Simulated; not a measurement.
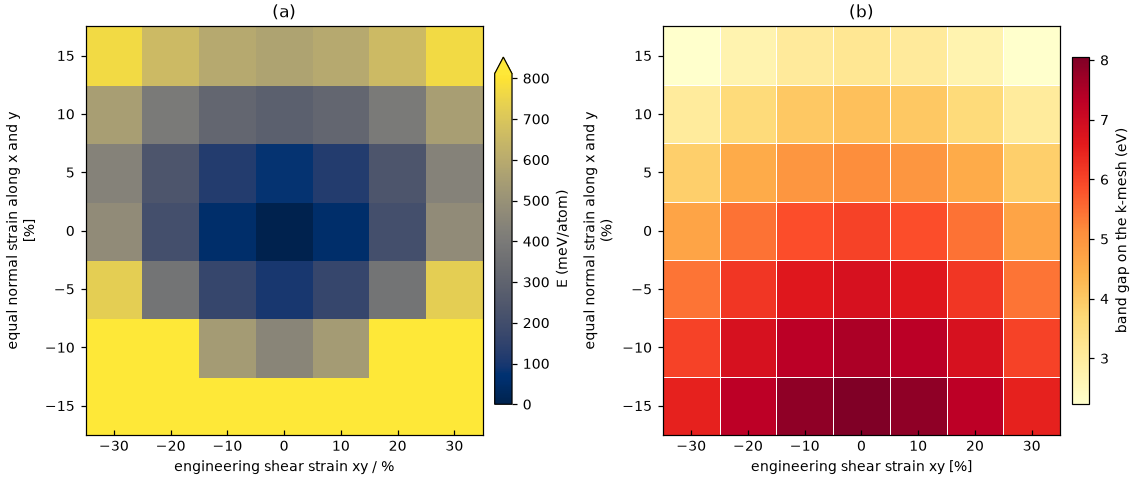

SiO2 (P3_221, No. 154; 9 atoms in the cell). The energy is mapped over two homogeneous strains (x along [1 0 0], y along [1 2 0], z along [0 0 1] of the conventional cell). First axis: engineering shear strain xy. Second axis: equal normal strain along x and y. Nothing is relaxed (fractional coordinates fixed). The scan uses a 7 × 7 grid; 28 points were computed and 21 follow by symmetry. Points are written as (first, second). Energies are in meV/atom, from the lowest grid point. The calculation used an electronic-structure code, DFT LDA+D3(BJ), scalar-relativistic, plane waves, PAW. Settings: cutoff 520 eV, k-mesh 6×6×4 in the order of the run's cell vectors, gaussian smearing 0.05 eV, no spin polarisation.

Panel (a) is the energy; panel (b) is the computed band gap on the k-mesh, in eV.

The picture shows one coloured cell a grid point, one colour for all values above the top of the scale.

> How does the band gap on the k-mesh vary over the map, and what is it at the lowest grid point?

It runs from 2.23 eV at (−30 %, 15 %) to 8.05 eV at (0 %, −15 %). At the lowest grid point, (0 %, 0 %), it is 6.03 eV.

PAW datasets: the set soft_1.

Cost: the run behind this (9 atoms in its input) took 14 min on 2 threads of Arm Neoverse N1. Launch command: `dft run input.yaml --threads 2 --pin off --max-ram 4096MiB --backend cpu --events-out ev --progress --plain --runs-dir out`. The host was shared with other jobs. The program was a development build.
